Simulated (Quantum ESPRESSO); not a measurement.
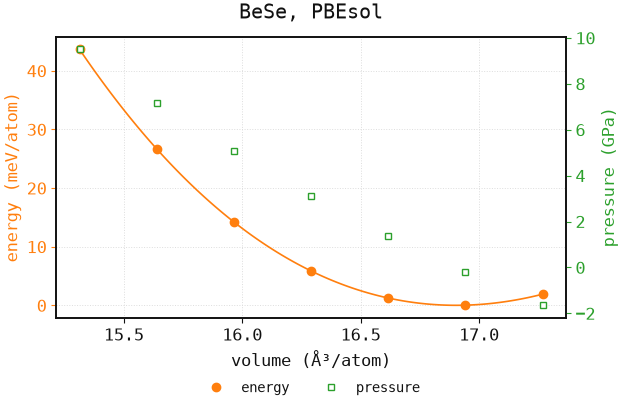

Plotted: energy and pressure against volume for BeSe, space group F-43m (No. 216).

Cell as given: a = 3.585 Å, b = 3.585 Å, c = 3.585 Å, α = 60.00°, β = 60.00°, γ = 60.00°; 2 atoms.

Method: plane-wave DFT, no spin polarisation; energies at scaled volumes of the given cell, shape and fractions fixed, counted from the fit's minimum, third-order Birch-Murnaghan fit (Quantum ESPRESSO 7.5). Level: PBEsol.

k mesh 9×9×9; occupations Fermi–Dirac; smearing width 0.05 eV; potentials GBRV 1.5 PBEsol; wave cutoff 612.3 eV; density cutoff 4898 eV.

Tabulate the plotted points.

```
volume (Å³/atom)  energy (meV/atom)  pressure (GPa)
           15.31              43.65            9.50
           15.64              26.68            7.17
           15.96              14.22            5.06
           16.29               5.87            3.13
           16.62               1.25            1.38
           16.94               0.02           -0.21
           17.27               1.89           -1.65
```

The PBEsol equation of state behind this (2 atoms in its input) needed 35 s of wall time on 2 MPI ranks of Intel Xeon Platinum 8488C (Sapphire Rapids). The command was `OMP_NUM_THREADS=1 mpirun -n 2 pw.x -nk 2 -in pw.in > pw.out`. The host was shared with other jobs.
